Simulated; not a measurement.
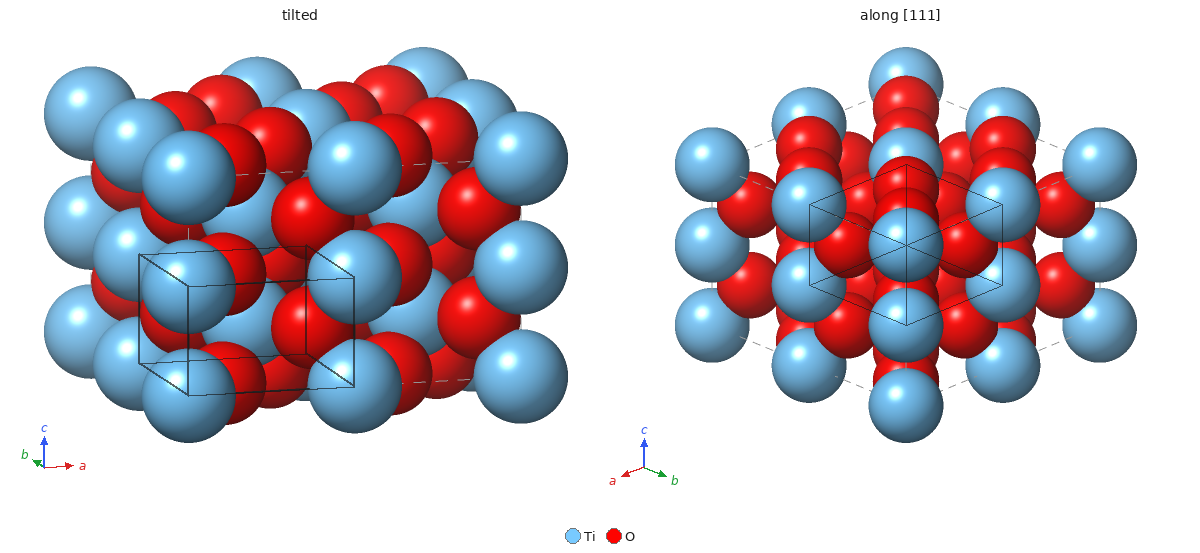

Structure drawing (space-filling), viewed slightly off an axis and along [111]. Shown are 2×2×2 repeats of the unit cell, one of them outlined in solid lines. Cell: a = 4.591 Å, b = 4.591 Å, c = 2.939 Å, α = 90.00°, β = 90.00°, γ = 89.57°.

In words:

The stoichiometry is TiO₂. Strictly the space group is Cmmm (No. 65, within 0.01 Å). It is a distorted form of a primitive tetragonal structure, space group P4_2/mnm (No. 136) within 0.25 Å: rutile. Counting shared atoms by their share gives 2 Ti, 4 O, or 6 atoms.

The model was built from a structure as deposited in the Crystallography Open Database. The cell was then strained or its atoms displaced on purpose. It was run through an electronic-structure code as a DFT input.

Run time: the PBEsol single point behind this (6 atoms in its input) needed 8.3 s of wall time on one thread of Intel Xeon Platinum 8488C (Sapphire Rapids), with a peak memory of 0.46 GiB. The host was shared, and the program was a development build.
